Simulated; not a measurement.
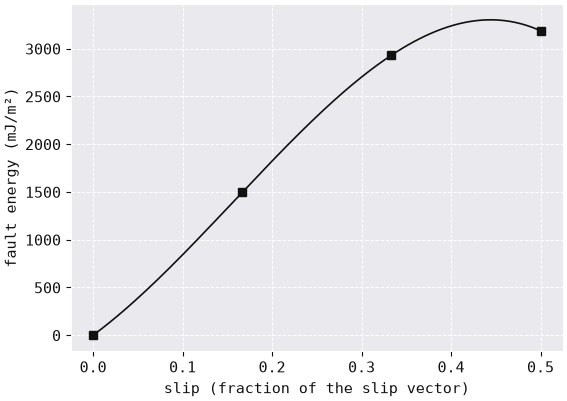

The picture above shows the fault energy against slip for In₂GaAs₃, space group I-4m2 (No. 119).

Starting cell:
```xyz
12
Lattice="-4.2065 0.0000 0.0000 0.0000 -4.2065 0.0000 0.0000 0.0000 17.9820" Properties=species:S:1:pos:R:3 pbc="T T T"
In   -2.1032   -2.1032   14.3814
In    0.0000    0.0000    5.3904
In   -2.1032   -2.1032    2.2537
In    0.0000    0.0000   11.2447
Ga   -2.1032   -2.1032    8.3176
Ga    0.0000    0.0000   17.3086
As    0.0000   -2.1032   12.8131
As   -2.1032    0.0000    3.8221
As   -2.1032    0.0000    9.6648
As    0.0000   -2.1032    0.6738
As   -2.1032    0.0000   15.9613
As    0.0000   -2.1032    6.9703
```

Method: rigid slide of a crystal across a plane by tilting cell vector c, one fault a cell, unrelaxed, by plane-wave density functional theory with PAW datasets, free energies less that of the undisturbed cell; scalar-relativistic. Level: r2SCAN, no spin polarisation.

- wave cutoff: 500 eV
- k mesh: 8×8×2
- occupations: Gaussian
- smearing width: 0.03 eV
- k shift: (0, 0, 0) (mesh steps)
- start: relaxed
- height of the cut: 0 (fraction of cell vector c)
- slip vector: (1, -1) (multiples of cell vectors a and b)

From this curve and the settings, what does the calculation give for the shear traction and gap on the k mesh at the same points?

The shear traction goes from 0.00 GPa at slip 0.0000 to 0.00 GPa at 0.5000, not monotonically, with a high of 23.10 GPa at 0.1667. The gap on the k mesh is zero at slip 0.5000 and open elsewhere, at most 0.195 eV at 0.0000.

| slip (fraction of the slip vector) | shear traction (GPa) | gap on the k mesh (eV) |
| --- | --- | --- |
| 0.0000 | 0.00 | 0.195 |
| 0.1667 | 23.10 | 0.133 |
| 0.3333 | 6.39 | 0.096 |
| 0.5000 | 0.00 | 0.000 |

Limits of the calculation: narrow smearing for a metal.

Timing: 4 of the runs behind this (r2SCAN single point; inputs of 12 atoms) needed 27 to 80 s of wall time each, on 2 threads of AMD EPYC 9R45 (Zen 5). Launch command: `dft run input.yaml --threads 2 --pin off --max-ram 5120MiB --backend cpu --events-out ev --progress --plain --runs-dir out`. The hosts were shared, and the program was a development build.
